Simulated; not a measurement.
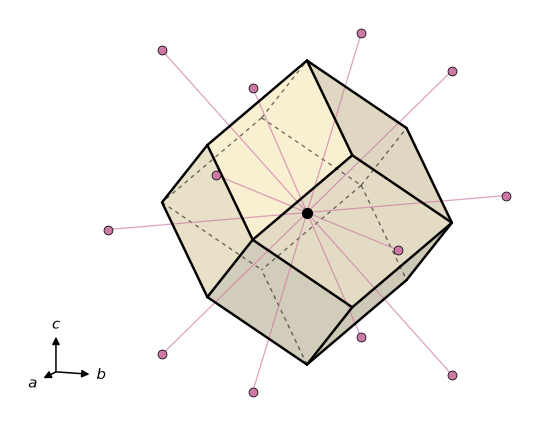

The Wigner–Seitz cell of the crystal's lattice, with lines to the lattice points that define its faces. Crystal: K₂SiF₆, coordinates from a relaxation with the program, DFT, PBE, plane waves, PAW. Geometry calculated from the standardised cell; symmetry tolerance 0.002 Å.

a = 8.278 Å, b = 8.278 Å, c = 8.278 Å, α = 90.00°, β = 90.00°, γ = 90.00°; space group Fm-3m, No. 225.

Which of Fedorov's five parallelohedra is it?

Answer. A rhombic dodecahedron: 12 faces (12 with 4 edges), 24 edges, 14 vertices. Its volume is that of the primitive cell, 141.8 Å³.

Which lattice vectors do the faces bisect?

Answer.
| example | length (Å) | faces | edges of each | area (Å²) |
| --- | --- | --- | --- | --- |
| 1/2 a + 1/2 b | 5.85 | 12 | 4 | 12.1 |

Cost: the PBE relaxation behind this (9 atoms in its input) took 20 s of wall time on 2 threads of AMD EPYC 7R13 (Zen 3). The host was shared with other jobs. The program was a development build.
